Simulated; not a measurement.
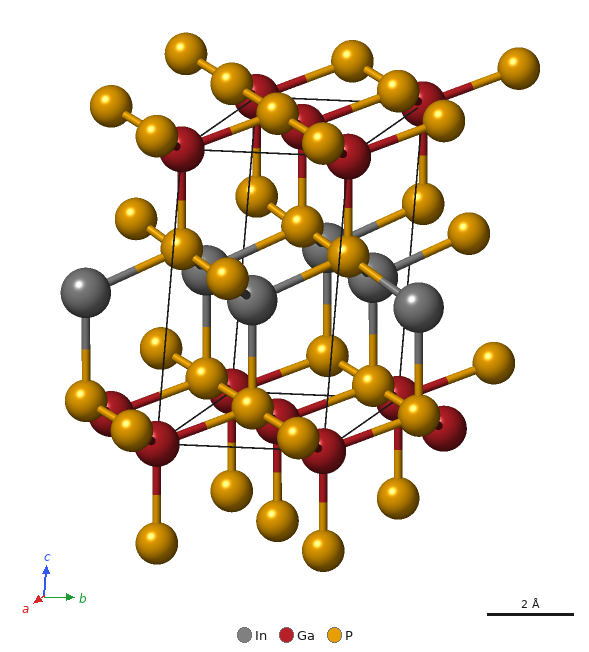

The image is a ball-and-stick drawing of a crystal, viewed slightly off an axis. One conventional unit cell is framed, with atoms on its boundary repeated. Atoms of adjacent cells appear where they bond to atoms in the box.

InGaP2, space group Cm (No. 8), a = 7.188 Å, b = 4.015 Å, c = 7.007 Å, α = 90.00°, β = 109.99°, γ = 90.00°. The model was built from a structure listed in the Materials Project. The cell was then strained or its atoms displaced on purpose. It went into a calculation with the program.

This one geometry was computed with an electronic-structure code (DFT, plane waves, PAW) at three levels of theory: PBE, HSE06 and r2SCAN. It was relaxed with r2SCAN and then strained.

### Which level gives the highest pressure at this volume, and what does that say about its equilibrium volume?

Highest: PBE (-0.2 GPa), which points to the largest equilibrium volume. Lowest, with the smallest volume: HSE06 (-2.2 GPa) and r2SCAN (-2.3 GPa). Levels within 0.5 GPa of each other can't be told apart.

### How does the band gap change with the level of theory?

PBE: a gap of 0.44 eV, direct; r2SCAN: a gap of 0.80 eV, direct; HSE06: a gap of 1.19 eV, direct.

### Collect the results in a table.

| level | cutoff (eV) | k-mesh of the run's cell | gap (eV) | pressure (GPa) |
| --- | --- | --- | --- | --- |
| PBE | 420 | 8×8×8 | 0.44 | -0.2 |
| HSE06 | 420 | 6×6×6 | 1.19 | -2.2 |
| r2SCAN | 500 | 8×8×8 | 0.80 | -2.3 |

Gaps are taken on the k-mesh or band path of each run.

Wall-clock times with 4 atoms in the input: PBE single point, 12 s; r2SCAN single point, 30 s; HSE06 single point, 4.3 min. They ran on 4 threads of Arm Neoverse V1. Launch command: `dft run input.yaml --threads 4 --pin off --max-ram 4608MiB --backend cpu --events-out ev --progress --plain --runs-dir out`. The times give a sense of scale, and aren't a controlled comparison. The hosts were shared, and the program was a development build.
